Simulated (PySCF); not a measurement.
# gamma-butyrolactone (C4H6O2): NMR shifts and electronic excitations in gas and solvents

Aim: compute the NMR shifts and electronic excitations of gamma-butyrolactone (C4H6O2) (`O=C1CCCO1`), and see what a dielectric continuum does where one was used.

Programs: PySCF 2.14.0, with density-fitted response routines of our own. Each step states its level of theory. These are calculated values for one molecule, in the gas phase or a continuum, unless marked as measured. Atoms are numbered from 0 throughout.

**What was measured.**

Muller, Mokrushina, Arlt, J. Chem. Eng. Data 57 (2012) 1231, supporting information reports: dipole moment (phase not stated) 3.82 D.

How close the calculation comes is told below.

## (1) The starting structure

12 atoms, charge 0, multiplicity 1; geometry from: GFN2-xTB. The atoms were then displaced at random by about 0.01 Å, so the start is not that level's minimum.

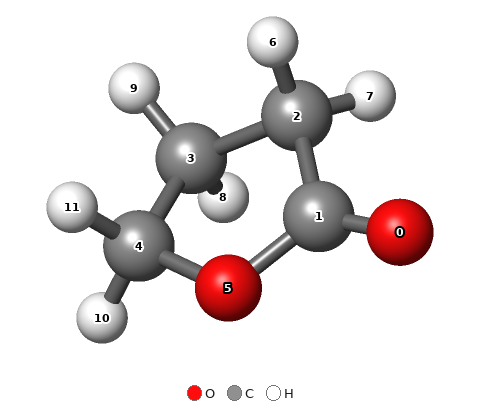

The starting geometry (oxygen red, carbon grey, hydrogen white), atoms numbered.

## (2) Relaxing the molecule at PBE0-D3(BJ)/def2-TZVP

Job settings and geometry (Å):

```
{"job": {"xc": "PBE0", "basis": "def2-TZVP", "d3": "d3bj", "grid": 2, "shake": 0.01, "kind": "geom"}, "charge": 0, "multiplicity": 1}
O     -1.755220     1.873920     0.316500
C     -0.894930     1.102930     0.191290
C     -1.021710    -0.414610     0.206470
C      0.366360    -0.863290    -0.368090
C      1.239930     0.321480    -0.059140
O      0.388670     1.468160     0.021750
H     -1.117570    -0.725370     1.254690
H     -1.856190    -0.734860    -0.353480
H      0.250690    -0.996020    -1.424190
H      0.705340    -1.787920     0.087240
H      1.984590     0.515970    -0.808070
H      1.749710     0.211340     0.926000
```

The run is started by

```
> OMP_NUM_THREADS=2 python probes_run.py task.json out
```

The driver reads the jobs from task.json and runs them one after another.

The log of the run:

```text
step   0  E = -306.27455285  max force = 0.047541
step   1  E = -306.27958535  max force = 0.007912
step   2  E = -306.27972815  max force = 0.002393
step   3  E = -306.27974153  max force = 0.000370
optimisation converged
```

It took 31 s on 2 threads of Intel Xeon 6975P-C, shared host; peak memory 1.1 GiB.

The steps of the relaxation:

```csv
step,energy from step 0 (eV),largest force component (eV/Å)
0,0.0000,2.4447
1,-0.1369,0.4069
2,-0.1408,0.1231
3,-0.1412,0.0190
```

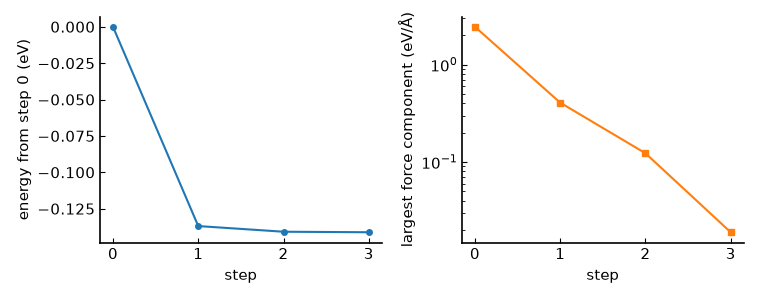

Energy and largest force along the relaxation.

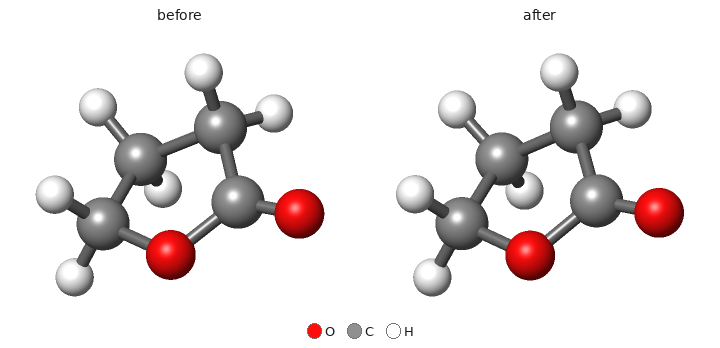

The geometry before (left) and after (right).

Distances of close pairs at the start and the end, largest changes first:

```csv
bond,before (Å),after (Å),change (Å)
C2–C3,1.568,1.519,-0.049
C2–H7,1.055,1.088,+0.033
O0–C1,1.162,1.192,+0.030
C3–H8,1.071,1.092,+0.021
C3–C4,1.504,1.524,+0.020
C4–H11,1.115,1.095,-0.020
C4–H10,1.074,1.089,+0.015
C1–C2,1.523,1.514,-0.009
```

The end geometry stands in the next job.

```csv
at the end point,value
point group (found at 0.08 Å tolerance),C1
"rotational constants (GHz, main isotopes)","7.383, 3.619, 2.584"
dipole moment (D),4.64
```

## (3) Nuclear shieldings: PBE0/pcSseg-2

Job settings and geometry (Å):

```
{"job": {"kind": "nmr", "xc": "PBE0", "basis": "pcSseg-2"}, "charge": 0, "multiplicity": 1}
O     -1.617866     1.910274     0.446073
C     -0.741450     1.114321     0.306163
C     -0.825089    -0.397186     0.339555
C      0.487775    -0.841083    -0.282784
C      1.397129     0.339101     0.038089
O      0.542077     1.481951     0.090076
H     -0.913823    -0.701508     1.386969
H     -1.722274    -0.731174    -0.177415
H      0.378187    -0.948315    -1.363898
H      0.874198    -1.779551     0.114095
H      2.160547     0.527150    -0.715796
H      1.883723     0.226564     1.012453
```

Level: GIAO PBE0/pcSseg-2 NMR shielding, non-relativistic, gas phase.

The log of the run:

```text
coarse grid: 10240 points
cycle   1  E = -306.1245224466  dE =  1.052e+00  |g| = 8.983e-01  |ddm| = 2.368e+00
cycle   2  E = -305.7709753041  dE =  3.535e-01  |g| = 1.655e+00  |ddm| = 1.773e+00
cycle   3  E = -306.2627038138  dE = -4.917e-01  |g| = 2.465e-01  |ddm| = 1.295e+00
cycle   4  E = -306.2733852208  dE = -1.068e-02  |g| = 9.329e-02  |ddm| = 1.904e-01
cycle   5  E = -306.2747207633  dE = -1.336e-03  |g| = 2.632e-02  |ddm| = 6.073e-02
cycle   6  E = -306.2748675880  dE = -1.468e-04  |g| = 5.953e-03  |ddm| = 2.147e-02
cycle   7  E = -306.2748742377  dE = -6.650e-06  |g| = 1.058e-03  |ddm| = 4.234e-03
final grid: 99480 points
cycle   8  E = -306.2717732472  dE = -8.207e-05  |g| = 1.272e-02  |ddm| = 4.901e-02
cycle   9  E = -306.2717189539  dE =  5.429e-05  |g| = 2.142e-02  |ddm| = 1.886e-02
cycle  10  E = -306.2718029224  dE = -8.397e-05  |g| = 2.256e-03  |ddm| = 1.259e-02
cycle  11  E = -306.2718038020  dE = -8.795e-07  |g| = 5.296e-04  |ddm| = 1.352e-03
cycle  12  E = -306.2718038406  dE = -3.864e-08  |g| = 2.378e-04  |ddm| = 4.947e-04
cycle  13  E = -306.2718038522  dE = -1.155e-08  |g| = 3.377e-05  |ddm| = 1.647e-04
cycle  14  E = -306.2718038524  dE = -2.188e-10  |g| = 6.602e-06  |ddm| = 3.016e-05
converged SCF energy = -306.2718038524

GIAO shielding tensors (ppm)
atom      isotropic    diamagn.    paramagn.     s11        s22        s33       span
  0 O      -89.630     393.090    -482.720   -382.408   -201.238    314.756    697.164
  1 C        1.695     251.151    -249.456    -90.529     38.937     56.676    147.205
  2 C      155.628     248.210     -92.581    138.351    154.142    174.392     36.041
  3 C      159.604     245.242     -85.638    138.173    167.269    173.369     35.196
  4 C      114.847     242.040    -127.193     78.931    102.314    163.295     84.364
  5 O      104.307     389.408    -285.100   -121.916    185.301    249.537    371.452
  6 H       29.255      30.268      -1.013     25.409     27.641     34.714      9.306
  7 H       29.312      30.011      -0.700     25.497     27.713     34.725      9.228
  8 H       29.412      30.981      -1.570     24.687     27.813     35.735     11.048
  9 H       29.514      29.819      -0.305     25.878     26.880     35.784      9.906
 10 H       27.231      28.810      -1.579     23.688     26.168     31.836      8.147
 11 H       27.473      29.804      -2.331     23.211     26.604     32.605      9.393
```

Run time: 17 s. Hardware: 2 threads of Intel Xeon 6975P-C, shared host; peak memory 2.3 GiB.

Shifts follow as δ = σ(reference) − σ, with reference shieldings (ppm) from runs at the same level and on the same kind of geometry: 1H TMS 31.52, 13C TMS 186.0, 17O H2O 329.5. The references are single molecules in the gas phase, so shifts against H2O, NH3, PH3, H3PO4 or CFCl3 are not on the usual liquid scales and can be off by tens of ppm. Atoms listed in one row are averaged.

```csv
atoms,environment,σ (ppm),δ (ppm)
C1,ester carbonyl carbon,1.7,184.3
C4,sp3 CH2 bonded to O,114.8,71.2
C2,sp3 CH2 α to a carbonyl,155.6,30.4
C3,sp3 CH2 in a ring,159.6,26.4
"H10, H11",hydrogen on an sp3 CH2 bonded to O,27.35,4.17
"H6, H7",hydrogen on an sp3 CH2 α to a carbonyl,29.28,2.24
"H8, H9",hydrogen on an sp3 CH2 in a ring,29.46,2.06
O0,ester carbonyl oxygen,-89.6,419.2
O5,ester alkoxy oxygen,104.3,225.2
```

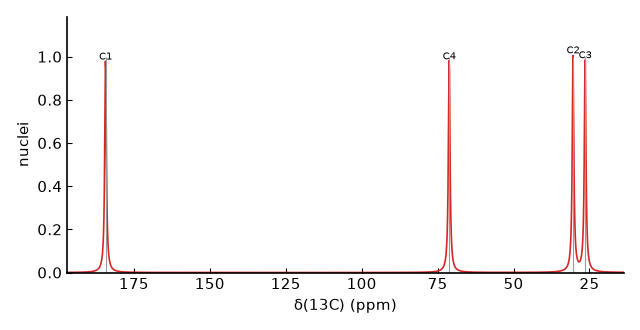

13C lines at the computed shifts, without couplings. Lines are broadened to a width of 0.63 ppm (Lorentzian).

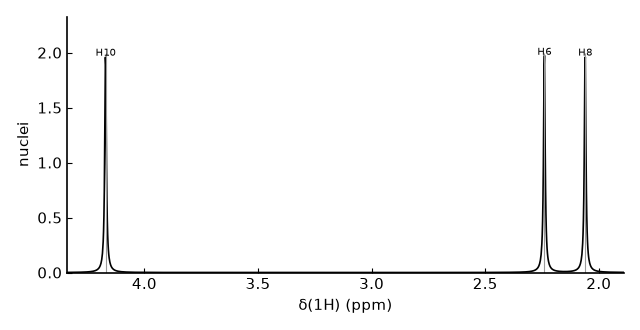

1H lines at the computed shifts, without couplings. Lines are broadened to a width of 0.01 ppm (Lorentzian).

The run also stored atomic charges by several schemes (e):

```csv
atoms,Mulliken,IAO,Hirshfeld,ESP fit
O0,-0.38,-0.45,-0.27,-0.56
C1,0.38,0.54,0.20,0.72
C2,-0.07,-0.34,-0.08,-0.16
C3,-0.11,-0.29,-0.08,-0.09
C4,0.19,-0.06,0.00,0.03
O5,-0.34,-0.35,-0.11,-0.37
```

ESP fit charges:

```csv
atom,value (e)
O0,-0.56
C1,0.72
C2,-0.16
C3,-0.09
C4,0.03
O5,-0.37
H6,0.08
H7,0.07
H8,0.07
H9,0.05
H10,0.09
H11,0.08
```

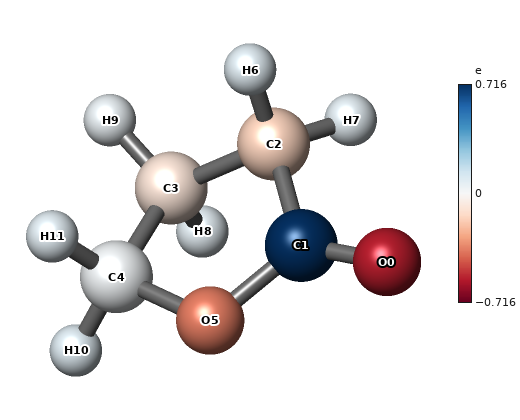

ESP fit charges, as colours on the atoms.

Mayer bond orders: O0–C1 2.04, C1–C2 0.99, C2–C3 0.97, C3–C4 0.98, C4–O5 0.87, O5–C1 1.12.

Ring of atoms C1, C2, C3, C4, O5: NICS(0) -4.3, NICS(1) -2.4, NICS(1)zz -3.6 ppm (means of both faces).

## (4) Nuclear shieldings: KT3/pcSseg-2

Same as in step 3 but for these lines:

```diff
@@ -1,2 +1,2 @@
-{"job": {"kind": "nmr", "xc": "PBE0", "basis": "pcSseg-2"}, "charge": 0, "multiplicity": 1}
+{"job": {"kind": "nmr", "xc": "KT3", "basis": "pcSseg-2", "pop": false}, "charge": 0, "multiplicity": 1}
 O     -1.617866     1.910274     0.446073
```

Method: GIAO KT3/pcSseg-2 NMR shielding, non-relativistic, gas phase.

The log of the run:

```text
coarse grid: 10240 points
cycle   1  E = -310.9072873500  dE =  9.231e-01  |g| = 1.057e+00  |ddm| = 2.352e+00
cycle   2  E = -309.9675702353  dE =  9.397e-01  |g| = 2.334e+00  |ddm| = 5.132e+00
cycle   3  E = -311.0634008105  dE = -1.096e+00  |g| = 5.080e-01  |ddm| = 4.724e+00
cycle   4  E = -311.1131781528  dE = -4.978e-02  |g| = 1.963e-01  |ddm| = 4.525e-01
cycle   5  E = -311.1188912026  dE = -5.713e-03  |g| = 7.966e-02  |ddm| = 1.639e-01
cycle   6  E = -311.1202825831  dE = -1.391e-03  |g| = 1.575e-02  |ddm| = 7.130e-02
cycle   7  E = -311.1203343447  dE = -5.176e-05  |g| = 2.788e-03  |ddm| = 1.216e-02
cycle   8  E = -311.1203357448  dE = -1.400e-06  |g| = 1.225e-03  |ddm| = 4.080e-03
final grid: 99480 points
cycle   9  E = -311.1364028095  dE = -4.651e-04  |g| = 1.466e-02  |ddm| = 1.535e-01
cycle  10  E = -311.1362868198  dE =  1.160e-04  |g| = 2.919e-02  |ddm| = 3.068e-02
cycle  11  E = -311.1364374104  dE = -1.506e-04  |g| = 2.251e-03  |ddm| = 2.133e-02
cycle  12  E = -311.1364380407  dE = -6.302e-07  |g| = 1.585e-03  |ddm| = 2.623e-03
cycle  13  E = -311.1364384543  dE = -4.136e-07  |g| = 6.940e-04  |ddm| = 1.261e-03
cycle  14  E = -311.1364385453  dE = -9.105e-08  |g| = 1.481e-04  |ddm| = 6.898e-04
cycle  15  E = -311.1364385506  dE = -5.279e-09  |g| = 1.574e-05  |ddm| = 1.371e-04
cycle  16  E = -311.1364385507  dE = -5.059e-11  |g| = 6.870e-06  |ddm| = 1.991e-05
converged SCF energy = -311.1364385507

GIAO shielding tensors (ppm)
atom      isotropic    diamagn.    paramagn.     s11        s22        s33       span
  0 O      -58.173     392.462    -450.636   -319.190   -160.031    304.701    623.891
  1 C       11.051     250.950    -239.899    -70.333     38.113     65.372    135.705
  2 C      153.705     249.056     -95.351    137.707    152.591    170.819     33.112
  3 C      155.448     245.629     -90.181    134.611    162.821    168.911     34.300
  4 C      111.860     242.096    -130.236     77.220     99.541    158.819     81.599
  5 O       98.836     390.241    -291.404   -119.312    183.297    232.525    351.837
  6 H       29.353      30.571      -1.218     25.752     27.811     34.496      8.744
  7 H       29.450      30.196      -0.746     25.955     27.914     34.480      8.524
  8 H       29.488      31.197      -1.709     24.956     28.056     35.452     10.496
  9 H       29.528      29.644      -0.115     26.093     27.108     35.383      9.290
 10 H       27.270      28.713      -1.443     23.882     26.324     31.604      7.722
 11 H       27.518      29.934      -2.416     23.378     26.701     32.474      9.096
```

It took 22 s on 2 threads of Intel Xeon 6975P-C, shared host; peak memory 1.8 GiB.

Key values: δ C1 172.2, C4 71.4, C2 29.5, C3 27.8, H10 4.24, H6 2.23 ppm (means over like atoms).

## (5) NMR shieldings: wB97X-D/pcSseg-2

Same as in step 4 but for these lines:

```diff
@@ -1,2 +1,2 @@
-{"job": {"kind": "nmr", "xc": "KT3", "basis": "pcSseg-2", "pop": false}, "charge": 0, "multiplicity": 1}
+{"job": {"kind": "nmr", "xc": "wB97X-D", "basis": "pcSseg-2", "pop": false}, "charge": 0, "multiplicity": 1}
 O     -1.617866     1.910274     0.446073
```

With the program's defaults for keys left out, this is: GIAO wB97X-D/pcSseg-2 NMR shielding, non-relativistic, gas phase.

The log of the run:

```text
coarse grid: 10240 points
cycle   1  E = -306.3403721854  dE =  1.266e+00  |g| = 9.797e-01  |ddm| = 2.347e+00
cycle   2  E = -306.1912618651  dE =  1.491e-01  |g| = 1.397e+00  |ddm| = 1.365e+00
cycle   3  E = -306.5173215654  dE = -3.261e-01  |g| = 1.319e-01  |ddm| = 8.051e-01
cycle   4  E = -306.5196497860  dE = -2.328e-03  |g| = 7.522e-02  |ddm| = 9.514e-02
cycle   5  E = -306.5205656060  dE = -9.158e-04  |g| = 1.255e-02  |ddm| = 4.129e-02
cycle   6  E = -306.5206009569  dE = -3.535e-05  |g| = 4.550e-03  |ddm| = 1.175e-02
cycle   7  E = -306.5206062606  dE = -5.304e-06  |g| = 9.272e-04  |ddm| = 3.859e-03
final grid: 99480 points
cycle   8  E = -306.5162093863  dE = -2.122e-04  |g| = 6.252e-03  |ddm| = 6.035e-02
cycle   9  E = -306.5162132636  dE = -3.877e-06  |g| = 5.218e-03  |ddm| = 8.750e-03
cycle  10  E = -306.5162190151  dE = -5.751e-06  |g| = 7.681e-04  |ddm| = 3.682e-03
cycle  11  E = -306.5162191011  dE = -8.601e-08  |g| = 5.660e-04  |ddm| = 7.068e-04
cycle  12  E = -306.5162191552  dE = -5.409e-08  |g| = 5.266e-05  |ddm| = 4.073e-04
cycle  13  E = -306.5162191564  dE = -1.251e-09  |g| = 3.487e-05  |ddm| = 9.966e-05
cycle  14  E = -306.5162191567  dE = -2.685e-10  |g| = 1.425e-05  |ddm| = 4.104e-05
converged SCF energy = -306.5162191567

GIAO shielding tensors (ppm)
atom      isotropic    diamagn.    paramagn.     s11        s22        s33       span
  0 O      -91.829     392.696    -484.524   -387.707   -204.423    316.644    704.351
  1 C        0.543     250.860    -250.317    -93.408     39.444     55.593    149.001
  2 C      155.375     247.183     -91.808    137.428    154.007    174.689     37.261
  3 C      159.938     244.273     -84.336    138.745    167.400    173.667     34.922
  4 C      115.238     241.395    -126.156     79.047    102.821    163.847     84.800
  5 O      109.496     388.662    -279.166   -113.460    185.990    255.957    369.417
  6 H       29.377      30.149      -0.772     25.518     27.772     34.841      9.323
  7 H       29.422      29.941      -0.519     25.560     27.836     34.871      9.311
  8 H       29.560      30.898      -1.338     24.873     27.914     35.893     11.020
  9 H       29.661      29.850      -0.189     26.030     27.000     35.953      9.922
 10 H       27.386      28.792      -1.406     23.836     26.308     32.014      8.179
 11 H       27.626      29.724      -2.098     23.381     26.743     32.754      9.373
```

Run time: 20 s. Hardware: 2 threads of Intel Xeon 6975P-C, shared host; peak memory 2 GiB.

This run: δ C1 185.7, C4 71.1, C2 30.9, C3 26.4, H10 4.13, H6 2.23 ppm (means over like atoms).

## (6) NMR shieldings: B97-2/pcSseg-2

Same as in step 5 but for these lines:

```diff
@@ -1,2 +1,2 @@
-{"job": {"kind": "nmr", "xc": "wB97X-D", "basis": "pcSseg-2", "pop": false}, "charge": 0, "multiplicity": 1}
+{"job": {"kind": "nmr", "xc": "B97-2", "basis": "pcSseg-2", "pop": false}, "charge": 0, "multiplicity": 1}
 O     -1.617866     1.910274     0.446073
```

Level: GIAO B97-2/pcSseg-2 NMR shielding, non-relativistic, gas phase.

The log of the run:

```text
coarse grid: 10240 points
cycle   1  E = -306.3450238232  dE =  1.022e+00  |g| = 9.332e-01  |ddm| = 2.369e+00
cycle   2  E = -305.9318152572  dE =  4.132e-01  |g| = 1.748e+00  |ddm| = 1.952e+00
cycle   3  E = -306.4914139651  dE = -5.596e-01  |g| = 2.750e-01  |ddm| = 1.481e+00
cycle   4  E = -306.5049790943  dE = -1.357e-02  |g| = 1.035e-01  |ddm| = 2.148e-01
cycle   5  E = -306.5066345604  dE = -1.655e-03  |g| = 2.996e-02  |ddm| = 7.001e-02
cycle   6  E = -306.5068270661  dE = -1.925e-04  |g| = 6.583e-03  |ddm| = 2.449e-02
cycle   7  E = -306.5068353135  dE = -8.247e-06  |g| = 1.143e-03  |ddm| = 4.580e-03
final grid: 99480 points
cycle   8  E = -306.5067403143  dE = -1.234e-04  |g| = 5.709e-03  |ddm| = 5.975e-02
cycle   9  E = -306.5067300231  dE =  1.029e-05  |g| = 9.394e-03  |ddm| = 9.339e-03
cycle  10  E = -306.5067463121  dE = -1.629e-05  |g| = 1.198e-03  |ddm| = 5.838e-03
cycle  11  E = -306.5067465118  dE = -1.998e-07  |g| = 5.921e-04  |ddm| = 8.464e-04
cycle  12  E = -306.5067465688  dE = -5.699e-08  |g| = 1.934e-04  |ddm| = 4.285e-04
cycle  13  E = -306.5067465760  dE = -7.233e-09  |g| = 2.772e-05  |ddm| = 1.475e-04
cycle  14  E = -306.5067465762  dE = -1.626e-10  |g| = 2.453e-06  |ddm| = 2.384e-05
converged SCF energy = -306.5067465762

GIAO shielding tensors (ppm)
atom      isotropic    diamagn.    paramagn.     s11        s22        s33       span
  0 O      -79.982     393.385    -473.367   -364.340   -189.865    314.259    678.600
  1 C        4.121     251.863    -247.741    -86.119     39.687     58.796    144.915
  2 C      155.015     248.721     -93.706    137.989    153.803    173.252     35.263
  3 C      158.577     245.868     -87.292    137.607    166.003    172.120     34.513
  4 C      114.395     242.600    -128.205     78.994    102.135    162.055     83.061
  5 O      106.160     390.187    -284.027   -115.180    186.437    247.223    362.403
  6 H       29.370      30.435      -1.065     25.596     27.777     34.737      9.141
  7 H       29.431      30.127      -0.695     25.689     27.852     34.753      9.064
  8 H       29.536      31.186      -1.651     24.902     27.956     35.749     10.847
  9 H       29.626      29.895      -0.269     26.059     27.035     35.784      9.726
 10 H       27.353      28.827      -1.473     23.849     26.316     31.896      8.047
 11 H       27.594      29.912      -2.318     23.380     26.733     32.670      9.289
```

Wall time 16 s (2 threads of Intel Xeon 6975P-C, shared host); peak memory 1.9 GiB.

Key values: δ C1 181.3, C4 71.0, C2 30.4, C3 26.8, H10 4.16, H6 2.24 ppm (means over like atoms).

## (7) Shielding tensors: WP04/pcSseg-2 in chloroform

Same as in step 6 but for these lines:

```diff
@@ -1,2 +1,2 @@
-{"job": {"kind": "nmr", "xc": "B97-2", "basis": "pcSseg-2", "pop": false}, "charge": 0, "multiplicity": 1}
+{"job": {"kind": "nmr", "xc": "WP04", "basis": "pcSseg-2", "pop": false, "solvent": "chloroform"}, "charge": 0, "multiplicity": 1}
 O     -1.617866     1.910274     0.446073
```

Level: GIAO WP04/pcSseg-2 NMR shielding, non-relativistic, IEF-PCM chloroform.

The log of the run:

```text
coarse grid: 10240 points
cycle   1  E = -313.1402127906  dE =  9.676e-01  |g| = 1.277e+00  |ddm| = 2.286e+00
cycle   2  E = -312.4527642410  dE =  6.874e-01  |g| = 2.268e+00  |ddm| = 2.381e+00
cycle   3  E = -313.3861614552  dE = -9.334e-01  |g| = 3.978e-01  |ddm| = 1.953e+00
cycle   4  E = -313.4136039052  dE = -2.744e-02  |g| = 1.725e-01  |ddm| = 2.810e-01
cycle   5  E = -313.4180493168  dE = -4.445e-03  |g| = 5.991e-02  |ddm| = 1.011e-01
cycle   6  E = -313.4187674941  dE = -7.182e-04  |g| = 1.047e-02  |ddm| = 4.203e-02
cycle   7  E = -313.4187876132  dE = -2.012e-05  |g| = 2.495e-03  |ddm| = 6.862e-03
cycle   8  E = -313.4187888047  dE = -1.192e-06  |g| = 8.157e-04  |ddm| = 2.301e-03
final grid: 99480 points
cycle   9  E = -313.4217339071  dE = -1.729e-04  |g| = 9.907e-03  |ddm| = 6.937e-02
cycle  10  E = -313.4217011674  dE =  3.274e-05  |g| = 1.641e-02  |ddm| = 1.406e-02
cycle  11  E = -313.4217534151  dE = -5.225e-05  |g| = 2.462e-03  |ddm| = 9.094e-03
cycle  12  E = -313.4217543679  dE = -9.528e-07  |g| = 8.783e-04  |ddm| = 1.628e-03
cycle  13  E = -313.4217544589  dE = -9.093e-08  |g| = 5.026e-04  |ddm| = 6.091e-04
cycle  14  E = -313.4217545047  dE = -4.588e-08  |g| = 6.938e-05  |ddm| = 2.791e-04
cycle  15  E = -313.4217545056  dE = -8.592e-10  |g| = 1.766e-05  |ddm| = 4.975e-05
converged SCF energy = -313.4217545056

GIAO shielding tensors (ppm)
atom      isotropic    diamagn.    paramagn.     s11        s22        s33       span
  0 O      -63.064     394.159    -457.223   -326.911   -170.730    308.449    635.360
  1 C      -17.391     251.826    -269.217   -105.128     21.751     31.204    136.332
  2 C      140.745     246.767    -106.022    122.766    138.028    161.439     38.673
  3 C      145.481     243.900     -98.418    123.058    152.744    160.643     37.585
  4 C       99.194     241.420    -142.226     60.763     86.389    150.430     89.667
  5 O       86.349     391.904    -305.555   -136.540    169.006    226.582    363.123
  6 H       29.353      30.277      -0.925     25.738     27.892     34.428      8.690
  7 H       29.503      30.113      -0.610     25.921     28.079     34.509      8.588
  8 H       29.638      31.102      -1.464     25.390     28.093     35.432     10.042
  9 H       29.697      29.740      -0.043     26.350     27.178     35.563      9.213
 10 H       27.524      28.860      -1.337     24.167     26.581     31.823      7.656
 11 H       27.702      29.829      -2.127     23.751     26.905     32.451      8.700
```

Run time: 16 s. Hardware: 2 threads of Intel Xeon 6975P-C, shared host; peak memory 2.3 GiB.

In short: δ C1 192.5, C4 75.9, C2 34.4, C3 29.6, H10 4.26, H6 2.44 ppm (means over like atoms).

[end of part 1 of 2]
